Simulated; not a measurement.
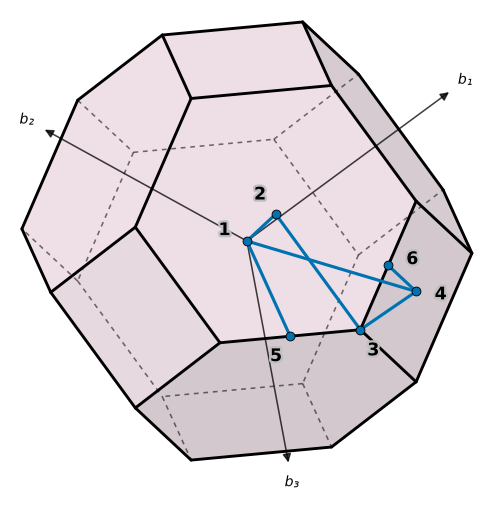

The first Brillouin zone of a face-centred cubic lattice (cF; extended symbol cF2) is drawn with its special points numbered. Crystal: In2Pt, the end point of a relaxation with the program, DFT PBE, scalar-relativistic, plane waves, PAW. Symmetry computed with spglib at a tolerance of 0.002 Å; standard conventional cell.

a = 6.477 Å, b = 6.477 Å, c = 6.477 Å, α = 90.00°, β = 90.00°, γ = 90.00°.

Labels and path follow the convention of Hinuma et al. (2017), as computed by seekpath; the arrows show the directions of the reciprocal primitive vectors b₁, b₂, b₃, in which coordinates are given.

### Which special point is each number?

```
no.  label      coordinates
  1      Γ        (0, 0, 0)
  2      L  (1/2, 1/2, 1/2)
  3      W  (1/2, 1/4, 3/4)
  4      X    (1/2, 0, 1/2)
  5      K  (3/8, 3/8, 3/4)
  6      U  (5/8, 1/4, 5/8)
```

A run of the PBE cell relaxation behind this (3 atoms in its input) took 37 s of wall time on one thread of Arm Neoverse V2. The host was shared, so the time is rough. The program was a development build.
